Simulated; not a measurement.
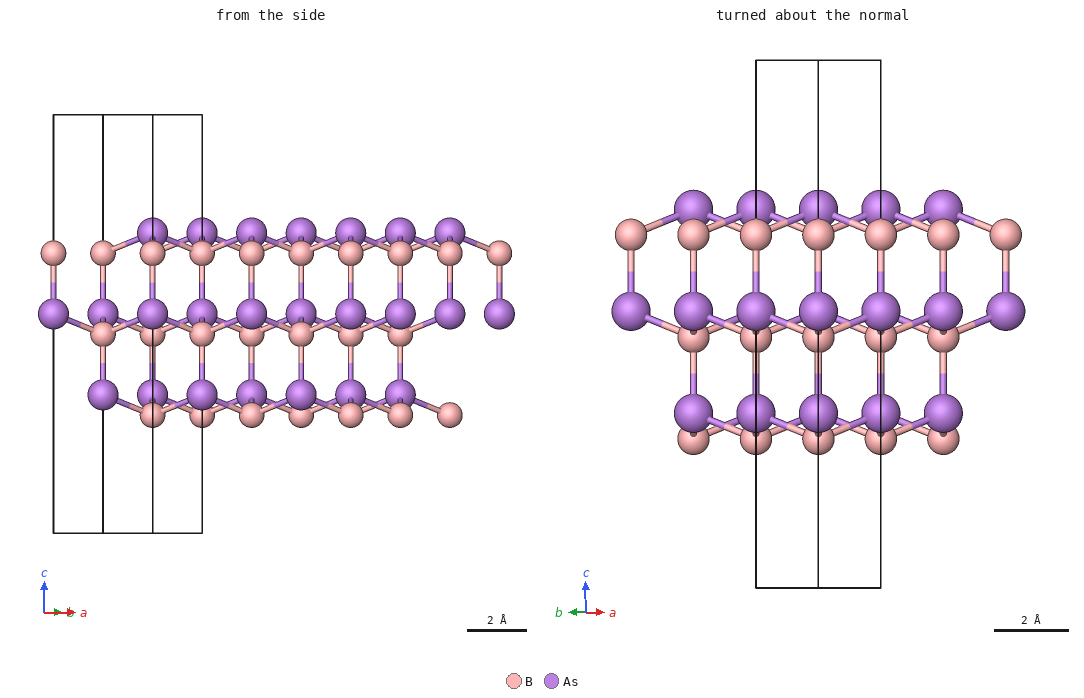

A ball-and-stick picture of a periodic slab, seen from the side and turned about the normal. The surface normal points up in side views; the box is the simulation cell. 3×3 cells are drawn in the plane, with atoms at the edges repeated.

The cell holds 3 B, 3 As.

Q: Which species face the vacuum on either side?

A: The top face ends in As, the bottom face in B. The faces differ, so the slab can carry a dipole.

Q: How far apart are the outermost atoms along the normal?

A: About 6 Å from the lowest to the highest atom, with about 8 Å of vacuum to the next image.

Q: What is the order of the atomic planes, starting from the top?

A: Six planes: As / B / As / B / As / B.

Q: How do the atoms link up?

A: B takes three kinds of site: one a cell with three As in a trigonal pyramidal arrangement at about 2.1 Å; one a cell with four As in a tetrahedral arrangement at about 2.1 Å; one a cell with four As in a tetrahedral arrangement at about 2.1 Å. As takes three kinds of site: one a cell with three B in a trigonal pyramidal arrangement at about 2.1 Å; one a cell with four B in a tetrahedral arrangement at about 2.1 Å; one a cell with four B in a tetrahedral arrangement at about 2.1 Å. The contacts within bonding distance build BAs layers parallel to the surface.

The initial geometry was a structure as deposited in the Crystallography Open Database. The crystal was then opened or pressed together across a cut. An electronic-structure calculation with the program was run on it.

At this level of theory the run's own cell isn't at rest (forces up to 2.5 eV/Å), so its distances can differ from those at equilibrium, the more so the softer the solid.

Timing: the r2SCAN single point behind this (6 atoms in its input) took 9.1 s (wall time) on 2 threads of Intel Xeon 6975P-C (Granite Rapids), with a peak memory of 0.74 GiB. Command: `dft run input.yaml --threads 2 --pin off --max-ram 5120MiB --backend cpu --events-out ev --progress --plain --runs-dir out`. The host was shared, and the program was a development build.
